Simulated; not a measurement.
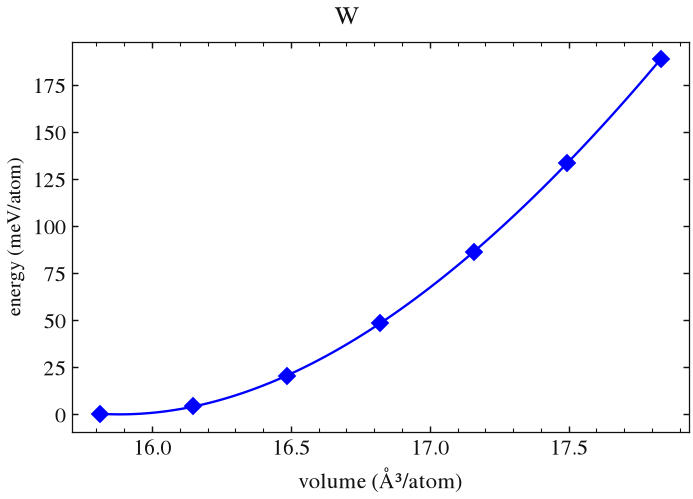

The plot gives the computed energy against volume for W, space group Pbcm (No. 57).

Starting cell:
```xyz
4
Lattice="2.8097 0.0000 0.0000 0.0000 4.8639 0.0000 0.0000 0.0000 4.9237" Properties=species:S:1:pos:R:3 pbc="T T T"
W     2.2285    4.5567    3.6928
W     0.5811    2.1247    3.6928
W     0.5811    0.3072    1.2309
W     2.2285    2.7391    1.2309
```

Method: plane-wave DFT, no spin polarisation; energies at scaled volumes of the given cell, shape and fractions fixed, counted from the fit's minimum, third-order Birch-Murnaghan fit. Level: LDA.

- k mesh: 9×6×6
- occupations: Fermi–Dirac
- smearing width: 0.05 eV
- potentials: built-in PAW
- wave cutoff: 420 eV
- density cutoff: 1680 eV

This calculation gives: equilibrium volume 15.88 Å³/atom and bulk modulus 309 GPa.

Now the level changes from LDA to r2SCAN. The second calculation uses wave cutoff 500.0 eV. Predict the effect.

The equilibrium volume rises from 15.88 to 16.41 Å³/atom (+3.3 %) and the bulk modulus falls from 309 to 294 GPa (−4.9 %).

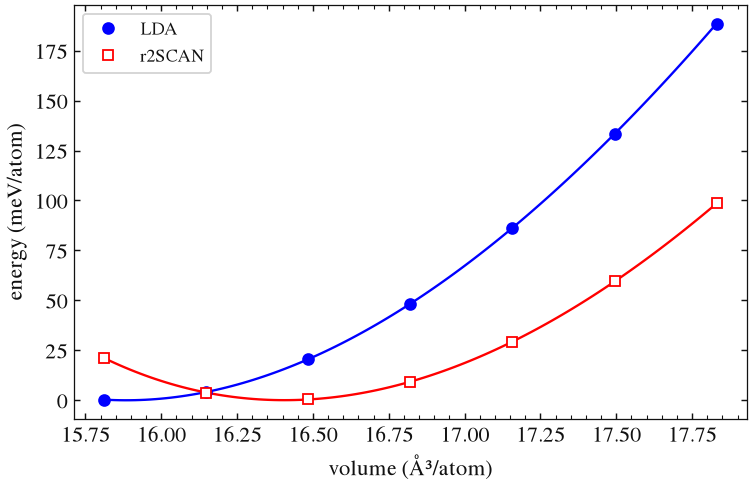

The two results together.

For both, limits of the calculation: the atomic fractions, and in a volume scan the shape, are frozen while scaling, which makes layered, chain and framework solids too stiff.

V0 and the bulk modulus come from third-order Birch–Murnaghan fits.

Wall times with 4 atoms in the input: LDA single point (7 runs), 3.6 to 5.7 s each; r2SCAN single point (7 runs), 9.7 to 14 s each; LDA equation of state, 31 s; r2SCAN equation of state, 83 s. They ran on 2 threads of Arm Neoverse V1. The times give a sense of scale, and aren't a controlled comparison. The hosts were shared, so the times are rough. The program was a development build.
